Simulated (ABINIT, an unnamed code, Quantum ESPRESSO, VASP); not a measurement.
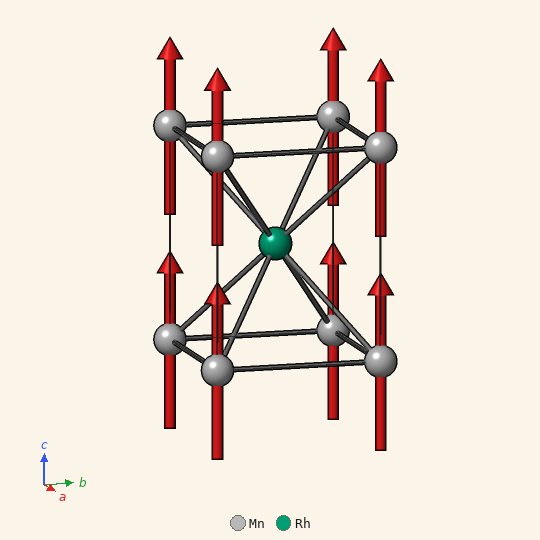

MnRh, CuAu (L1₀) type, space group P4/mmm (No. 123), a = 2.779 Å, b = 2.779 Å, c = 3.560 Å, α = 90.00°, β = 90.00°, γ = 90.00°. The run's cell of 2 atoms, with the site moments from unnamed-code LAPW (all-electron) as arrows (above 0.25 μB; red up, blue down). The cell is a structure as deposited in the Crystallography Open Database.

One fixed geometry in four programs or potential sets. Alike in all runs: functional PBE; k mesh 10 × 10 × 8 on the run's cell of 2 atoms; occupations fermi-dirac, width 0.05 eV; collinear spin, ferromagnetic start; no spin-orbit coupling. All runs are metallic.

| program | pressure (GPa) | net moment (μB per cell of 2) |
| --- | --- | --- |
| unnamed-code LAPW (all-electron) | 0.0 | 3.33 |
| ABINIT (JTH PAW PBE v2.0) | 0.2 | 3.33 |
| VASP (PBE potentials, release 64 Rh_pv, Mn_pv) | ? | ? |
| Quantum ESPRESSO (SSSP 1.3 efficiency) | 0.6 | 3.42 |

Estimate the row of VASP (PBE potentials, release 64 Rh_pv, Mn_pv).

Answer. A pressure of 0.3 GPa and a moment of 3.35 μB. The other rows span 0.0 to 0.6 GPa and 3.33 to 3.42 μB.

Plane-wave pressures hold the error of each finite cutoff. Each run keeps the magnetic state that it reached from a ferromagnetic start.

Notes on single rows: ABINIT (JTH PAW PBE v2.0): small starting moments can end in a higher magnetic state in this program.

Caveat: a cell with one magnetic atom can't hold antiferromagnetic order, which such compounds often take.

Time and hardware:

- unnamed code: 27 s of wall time on 2 threads of an Intel Xeon Platinum 8488C (Sapphire Rapids), started by `dft run input.yaml --threads 2 --pin off --max-ram 6144MiB --backend cpu --events-out ev --progress --plain --runs-dir out`.
- ABINIT: 1 thread of an Arm Neoverse V2, started by `abinit run.abi > log 2>&1`.
- VASP: 1 core of an Intel Xeon Platinum 8488C (Sapphire Rapids), started by `mpirun -np 1 vasp_std > vasp.out`.
- Quantum ESPRESSO: 2 cores (one MPI rank each) of an Arm Neoverse V1.

Each run was timed once on a host shared with other jobs, which can slow it. A run may also have computed things that aren't shown. The unnamed code was a development build. Quantum ESPRESSO was version 7.5.
